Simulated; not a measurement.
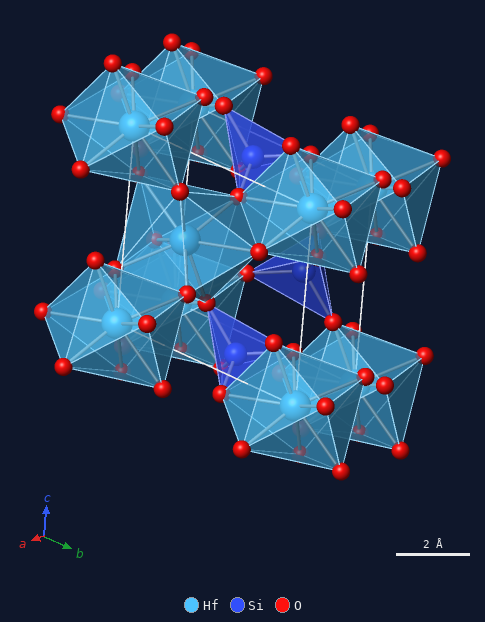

Figure 1. The input geometry (polyhedral view of the cell of the calculation, seen slightly off an axis; polyhedra are completed across the faces of the cell).

HfSiO$_{4}$: band-structure calculation (part 1 of 2)

- system: HfSiO$_{4}$ (12 atoms in the cell)
- method: DFT PBE, spin-orbit coupling, plane waves, PAW

The structure derives from an entry of the Crystallography Open Database.

What the program printed:
```
Engine: dft, aarch64-unknown-linux-gnu
Pseudopotentials: kind: paw_fr
Pseudopotential: Hf, paw_fr, valence charge 26, recommended cutoff 420 eV (normal), Hf.paw#standard-fr
Pseudopotential: Si, paw_fr, valence charge 4, recommended cutoff 420 eV (normal), Si.paw#standard-fr
Pseudopotential: O, paw_fr, valence charge 6, recommended cutoff 420 eV (normal), O.paw#standard-fr
Functional definition: PBE
  parameter kappa = 0.804
  parameter beta = 0.06672455060314922
  exchange = pbe_x(kappa = kappa, mu = beta*pi^2/3)
  correlation = pbe_c(beta = beta)
non-collinear run that drives no moment, with spin-orbit: no starting moment large enough to seed its density (crystal.atoms[].spin), no starting occupations that ask for one, no magnetisation constraint and no magnetic field, so the semilocal B_xc is pinned to zero
Crystal: 12 atoms, lattice volume = 132.807 Å³
Basis set: ecut = 420 eV, 2547 PW (Γ), exchange–correlation on 80×80×80 points (8 copies of the dense FFT grid, shifted against one another)
Bands: 132, of which v1, the nominal top of the filled ones, is band 108 counted from 1 (107 counted from 0)
Symmetry: 16 space group operations + 16 with time reversal
Magnetic group: BNS 141.552 (UNI 1212), of the structure as read, at distance tolerance 5.1e-5 Å
k-points: 30 of 216
Projection manifold: j_resolved (fully-relativistic pseudo-atomic orbitals)
Non-local potential: Hf, projectors of the file, l = 0: 3, l = 1: 4, l = 2: 4, l = 3: 6
Non-local potential: Si, projectors of the file, l = 0: 2, l = 1: 4, l = 2: 4
Non-local potential: O, projectors of the file, l = 0: 2, l = 1: 4, l = 2: 2
PAW form: soft (Blöchl's): semilocal exchange-correlation on the pseudo side does not see the compensation charge
PAW one-centre angular grid: Hf, 590 points (default); XC on 64 Gauss nodes
PAW one-centre angular grid: Si, 110 points (default); XC on 64 Gauss nodes
PAW one-centre angular grid: O, 110 points (default); XC on 64 Gauss nodes
Initial density: superposition of atomic densities (chi_scale 0.1, normalization cell, long waves kept (reshape's long-wave potential 0.04 eV rms))
Initial wavefunctions: pseudopotential atomic-orbital guess
Functional: x = pbe(κ = 0.804, μ = 0.2195149727645171), c = pbe(β = 0.06672455060314922)
SCF iter   1: F=—  HF=-37316.656127 eV  |F-HF|=—  |Δ(HF+E_count)|=         —  Δρ=1.03e-1  dr2=2.50e1  dr2_m=0.00e0 (ungated)  ethr=3.10e-3  |M|=0.00e0 ∫|m|=0.00e0 μB  |m|>n=0.0e0 m-floor=0.0e0 τ_xc=0.0e0  β_m=0.30  ⟨swp⟩=6.0  Hψ=8942  notcnv=0  defer=72
preconditioner: auto → Resta (q_TF=auto, 2.636 Å⁻¹)  ε∞=4.6  [insulator: Δε(μ)=2.980 eV  Ē_g=17.076 eV  σ=0.020 eV  W_gap=1.00  n_scr=42 (ndim 8)  ℏωp=32.2 eV  f_vac=0.000  D(μ)=0.00/eV (n_scr^D=0)  ε∞_Penn≈4.6]
spin=Noncollinear: Resta preconditioning applied to the charge; magnetization (m_x, m_y, m_z) channels mix plain (no charge-response kernel on spin).
SCF iter   2: F=—  HF=-37311.990022 eV  |F-HF|=—  |Δ(HF+E_count)|=    4.67e0  Δρ=6.68e-2  dr2=9.64e0  dr2_m=0.00e0 (ungated)  ethr=3.10e-3  |M|=0.00e0 ∫|m|=0.00e0 μB  |m|>n=0.0e0 m-floor=0.0e0 τ_xc=0.0e0  β_m=0.51  ⟨swp⟩=3.0  Hψ=4614  notcnv=0  defer=542
SCF iter   3: F=—  HF=-37309.133412 eV  |F-HF|=—  |Δ(HF+E_count)|=    2.86e0  Δρ=2.66e-2  dr2=9.88e-1  dr2_m=0.00e0 (ungated)  ethr=3.10e-3  |M|=0.00e0 ∫|m|=0.00e0 μB  |m|>n=0.0e0 m-floor=0.0e0 τ_xc=0.0e0  β_m=0.48  ⟨swp⟩=3.3  Hψ=3516  notcnv=0  defer=542
SCF iter   4: F=—  HF=-37308.927292 eV  |F-HF|=—  |Δ(HF+E_count)|=   2.06e-1  Δρ=1.15e-2  dr2=1.13e-1  dr2_m=0.00e0 (ungated)  ethr=9.15e-4  |M|=0.00e0 ∫|m|=0.00e0 μB  |m|>n=0.0e0 m-floor=0.0e0 τ_xc=0.0e0  β_m=0.74  ⟨swp⟩=3.3  Hψ=3893  notcnv=0  defer=550
SCF iter   5: F=—  HF=-37308.987718 eV  |F-HF|=—  |Δ(HF+E_count)|=   6.04e-2  Δρ=4.17e-3  dr2=2.64e-2  dr2_m=0.00e0 (ungated)  ethr=1.05e-4  |M|=0.00e0 ∫|m|=0.00e0 μB  |m|>n=0.0e0 m-floor=0.0e0 τ_xc=0.0e0  β_m=0.85  ⟨swp⟩=2.7  Hψ=3615  notcnv=0  defer=556
SCF iter   6: F=—  HF=-37308.985377 eV  |F-HF|=—  |Δ(HF+E_count)|=   2.34e-3  Δρ=2.15e-3  dr2=3.62e-3  dr2_m=0.00e0 (ungated)  ethr=2.44e-5  |M|=0.00e0 ∫|m|=0.00e0 μB  |m|>n=0.0e0 m-floor=0.0e0 τ_xc=0.0e0  β_m=0.69  ⟨swp⟩=2.4  Hψ=3186  notcnv=0  defer=556
SCF iter   7: F=—  HF=-37308.983059 eV  |F-HF|=—  |Δ(HF+E_count)|=   2.32e-3  Δρ=6.42e-4  dr2=5.44e-4  dr2_m=0.00e0 (ungated)  ethr=3.35e-6  |M|=0.00e0 ∫|m|=0.00e0 μB  |m|>n=0.0e0 m-floor=0.0e0 τ_xc=0.0e0  β_m=0.84  ⟨swp⟩=2.0  Hψ=3374  notcnv=0  defer=556
SCF iter   8: F=—  HF=-37308.983557 eV  |F-HF|=—  |Δ(HF+E_count)|=   4.98e-4  Δρ=1.27e-4  dr2=3.08e-5  dr2_m=0.00e0 (ungated)  ethr=5.04e-7  |M|=0.00e0 ∫|m|=0.00e0 μB  |m|>n=0.0e0 m-floor=0.0e0 τ_xc=0.0e0  β_m=0.91  ⟨swp⟩=2.0  Hψ=3326  notcnv=0  defer=556
SCF iter   9: F=—  HF=-37308.983804 eV  |F-HF|=—  |Δ(HF+E_count)|=   2.47e-4  Δρ=5.80e-5  dr2=5.10e-6  dr2_m=0.00e0 (ungated)  ethr=2.85e-8  |M|=0.00e0 ∫|m|=0.00e0 μB  |m|>n=0.0e0 m-floor=0.0e0 τ_xc=0.0e0  β_m=0.95  ⟨swp⟩=2.0  Hψ=3302  notcnv=0  defer=556
SCF iter  10: F=-37308.983803 eV  HF=-37308.983803 eV  |F-HF|=1.28e-8  |Δ(HF+E_count)|=   4.11e-7  Δρ=7.17e-6  dr2=7.58e-8  dr2_m=0.00e0 (ungated)  ethr=9.26e-11  |M|=0.00e0 ∫|m|=0.00e0 μB  |m|>n=0.0e0 m-floor=0.0e0 τ_xc=0.0e0  ⟨swp⟩=14.9  Hψ=16896  notcnv=0
SCF 1 converged in 10 iterations: F = -37308.983803 eV  dr2 = 7.58e-8
  greatest PAW one-centre occupation: 0.999 electrons in one spin orbital (limit 2), on the Hf atom at site 1 (counted from 0), in its partial waves of l = 0
```

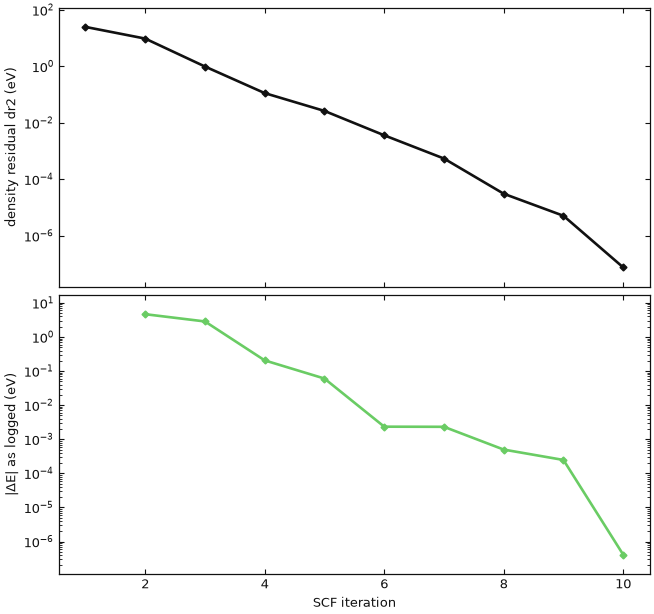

Figure 2. Convergence of the self-consistent field: density residual dr2 and size of the energy change against the SCF iteration. The residual falls at every step.

```
NSCF: frozen V_eff on 83 k-points
SCF converged after 10 iterations
Magnetization: |M| = 0.0000 μB,  M = (+0.0000, +0.0000, +0.0000) μB
Absolute magnetization: 0.0000 μB (∫|m|)
  site 0: m = (+0.0000, +0.0000, +0.0000) μB, |m| = 0.0000 μB  (R = 0.88 Å)
  site 1: m = (+0.0000, +0.0000, +0.0000) μB, |m| = 0.0000 μB  (R = 0.88 Å)
  site 2: m = (+0.0000, +0.0000, +0.0000) μB, |m| = 0.0000 μB  (R = 0.68 Å)
  site 3: m = (+0.0000, +0.0000, +0.0000) μB, |m| = 0.0000 μB  (R = 0.68 Å)
  site 4: m = (+0.0000, +0.0000, +0.0000) μB, |m| = 0.0000 μB  (R = 0.68 Å)
  site 5: m = (+0.0000, +0.0000, +0.0000) μB, |m| = 0.0000 μB  (R = 0.68 Å)
  site 6: m = (+0.0000, +0.0000, +0.0000) μB, |m| = 0.0000 μB  (R = 0.68 Å)
  site 7: m = (+0.0000, +0.0000, +0.0000) μB, |m| = 0.0000 μB  (R = 0.68 Å)
  site 8: m = (+0.0000, +0.0000, +0.0000) μB, |m| = 0.0000 μB  (R = 0.68 Å)
  site 9: m = (+0.0000, +0.0000, +0.0000) μB, |m| = 0.0000 μB  (R = 0.68 Å)
  site 10: m = (+0.0000, +0.0000, +0.0000) μB, |m| = 0.0000 μB  (R = 0.68 Å)
  site 11: m = (+0.0000, +0.0000, +0.0000) μB, |m| = 0.0000 μB  (R = 0.68 Å)
Free energy (F): -37308.983803 eV
Harris-Foulkes:  -37308.983803 eV  (|F-HF|=1.28e-8)
Internal energy: -37308.983803 eV  (E = F + TS)
E sigma→0 (E₀):  -37308.983803 eV
Fermi energy:    12.278831 eV
--- Per-component energies (eV) ---
  E_band       = -257.840112
  E_kinetic    = 2342.162590
  E_local      = -16118.799780  (includes V_loc(G=0)·N_el)
  E_nonlocal   = -2057.219282
  E_hartree    = 7198.676831
  E_xc         = -1302.506802
  E_vxc        = -1382.526474  (∫ρ·V_xc dr)
  E_paw        = -16182.895950  (= ΣΔE_a)
  E_vpaw       = 2561.199382  (= ΣTr[D̂ρ^β])
  E_aug_tail   = 0.019995  (compensation charges beyond the density's cutoff)
  E_ewald      = -11188.421405
  E_smearing   = -0.000000  (= −TS)
  E_closure    = 0.000000  (closes the sum)
  Σ components = -37308.983803   (vs F -37308.983803, Δ=0.00e0)
--- Forces (eV/Å), atoms counted from 1 ---
  atom   1  Hf     0.00000000    -0.00000000     0.00000000
  atom   2  Hf    -0.00000000    -0.00000000     0.00000000
  atom   3  Si     0.00000000     0.00000000     0.00000000
  atom   4  Si     0.00000000    -0.00000000     0.00000000
  atom   5  O      0.00000000    -0.00871585    -0.00853398
  atom   6  O      0.00871585     0.00000000    -0.00853398
  atom   7  O     -0.00000000     0.00871585    -0.00853398
  atom   8  O     -0.00871585     0.00000000    -0.00853398
  atom   9  O      0.00000000     0.00871585     0.00853398
  atom  10  O      0.00871585     0.00000000     0.00853398
  atom  11  O      0.00000000    -0.00871585     0.00853398
  atom  12  O     -0.00871585     0.00000000     0.00853398
  max |Σ_I F_I| component: 1.02e-17 eV/Å
--- Stress (GPa, compression-positive) ---
       -0.146246      -0.000000      -0.000000
       -0.000000      -0.146246       0.000000
       -0.000000      -0.000000      -0.119430
  P = ⅓ Tr σ = -0.1373 GPa (-1.373 kbar)
--- Band table (eV; the first three rows and the last of 30) ---
  k-point 0: bands = ["-50.7698", "-50.7698", "-50.7625", "-50.7625", "-25.1345", "-25.1345", "-25.0866", "-25.0866", "-17.5771", "-17.5771", "-17.4947", "-17.4947", "-17.4358", "-17.4358", "-17.3489", "-17.3489", "-9.3994", "-9.3994", "-8.4067", "-8.4067", "-7.6330", "-7.6330", "-7.5074", "-7.5074", "-7.0915", "-7.0915", "-7.0603", "-7.0603", "-7.0314", "-7.0314", "-6.9076", "-6.9076", "-1.6129", "-1.6129", "-1.6078", "-1.6078", "-1.6056", "-1.6056", "-1.6034", "-1.6034", "-1.5920", "-1.5920", "-1.5891", "-1.5891", "0.1137", "0.1137", "0.1195", "0.1195", "0.1266", "0.1266", "0.1358", "0.1358", "0.1363", "0.1363", "0.1386", "0.1386", "0.1386", "0.1386", "0.1451", "0.1451", "2.0336", "2.0336", "3.6069", "3.6069", "3.9380", "3.9380", "4.3956", "4.3956", "4.4655", "4.4655", "5.1742", "5.1742", "5.4108", "5.4108", "5.6977", "5.6977", "6.4030", "6.4030", "6.5278", "6.5278", "6.6301", "6.6301", "6.7831", "6.7831", "7.1633", "7.1633", "7.2884", "7.2884", "8.0596", "8.0596", "8.1149", "8.1149", "8.8343", "8.8343", "8.8530", "8.8530", "8.8829", "8.8829", "8.8934", "8.8934", "9.0470", "9.0470", "9.1084", "9.1084", "9.1100", "9.1100", "9.6251", "9.6251", "15.2755", "15.2755", "15.4960", "15.4960", "15.5530", "15.5530", "15.6027", "15.6027", "15.9402", "15.9402", "16.4713", "16.4713", "16.7695", "16.7695", "16.9462", "16.9462", "16.9620", "16.9620", "17.5964", "17.5964", "18.6966", "18.6966", "19.2473", "19.2473"]
  k-point 1: bands = ["-50.7693", "-50.7693", "-50.7630", "-50.7630", "-25.1314", "-25.1314", "-25.0899", "-25.0899", "-17.5691", "-17.5691", "-17.4976", "-17.4976", "-17.4336", "-17.4336", "-17.3587", "-17.3587", "-9.3061", "-9.3061", "-8.4226", "-8.4226", "-7.5973", "-7.5973", "-7.4831", "-7.4831", "-7.1507", "-7.1507", "-7.1028", "-7.1028", "-7.0673", "-7.0673", "-6.9790", "-6.9790", "-1.6137", "-1.6137", "-1.6089", "-1.6089", "-1.6056", "-1.6056", "-1.6029", "-1.6029", "-1.5947", "-1.5947", "-1.5902", "-1.5902", "0.1128", "0.1128", "0.1172", "0.1172", "0.1249", "0.1249", "0.1326", "0.1326", "0.1342", "0.1342", "0.1360", "0.1360", "0.1373", "0.1373", "0.1475", "0.1475", "2.2538", "2.2538", "3.7741", "3.7741", "4.1013", "4.1013", "4.3644", "4.3644", "4.4517", "4.4517", "5.3634", "5.3634", "5.5766", "5.5766", "5.8571", "5.8571", "5.9467", "5.9467", "6.1850", "6.1850", "6.8120", "6.8120", "6.9452", "6.9452", "7.0963", "7.0963", "7.1318", "7.1318", "8.0702", "8.0702", "8.1646", "8.1646", "8.6223", "8.6223", "8.7543", "8.7543", "8.8217", "8.8217", "8.8348", "8.8348", "8.8930", "8.8930", "8.9575", "8.9575", "9.1150", "9.1150", "9.5138", "9.5138", "15.1764", "15.1764", "15.3280", "15.3280", "15.5269", "15.5269", "15.8252", "15.8252", "16.0844", "16.0844", "16.4664", "16.4664", "16.7750", "16.7750", "17.0036", "17.0036", "17.1100", "17.1100", "18.0111", "18.0111", "18.9488", "18.9488", "19.2475", "19.2475"]
```

Cost: the PBE single point with spin-orbit coupling behind this (12 atoms in its input) took 6 min of wall time on 2 threads of Arm Neoverse V1, with a peak memory of 2.1 GiB. Command: `dft run input.yaml --threads 2 --pin off --max-ram 5120MiB --backend cpu --events-out ev --progress --plain --runs-dir out`. The host was shared, and the program was a development build.
